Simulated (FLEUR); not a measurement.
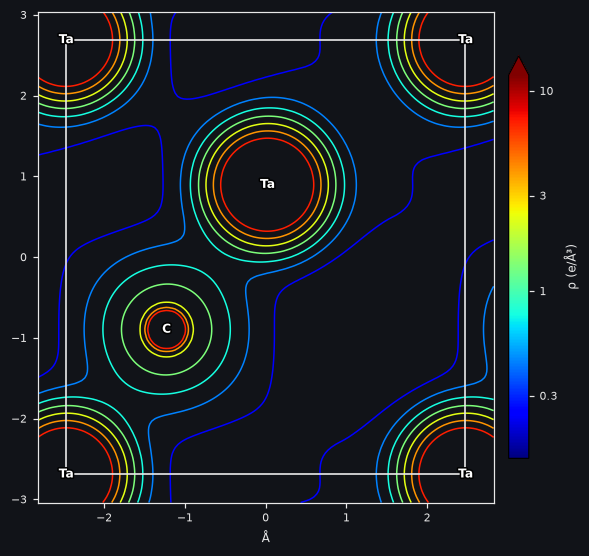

Ta2C. Electron density on the (110) plane of the conventional cell.

Space group P-3m1.

The calculation used Kohn-Sham DFT of a periodic cell, PBE, all-electron (FLEUR MaX-R8.1 (later development tree)).

The calculation treats all electrons.

Q: Describe what can be read from this map.

A: Atoms in the plane: Ta and C.
Ta–C (2.18 Å): the density is about 0.65 e/Å³ at the midpoint.
Ta–Ta (3.04 Å): ρ is about 0.26 e/Å³ halfway.
Between the atoms the lowest density in this plane is 0.15 e/Å³.

Timing: the PBE single point behind this (3 atoms in its input) took 4.8 min of wall time on one thread of Arm Neoverse V1. Launch command: `inpgen -f crystal.txt -profile fastHighL; fleur_MPI`. The host was shared with other jobs.
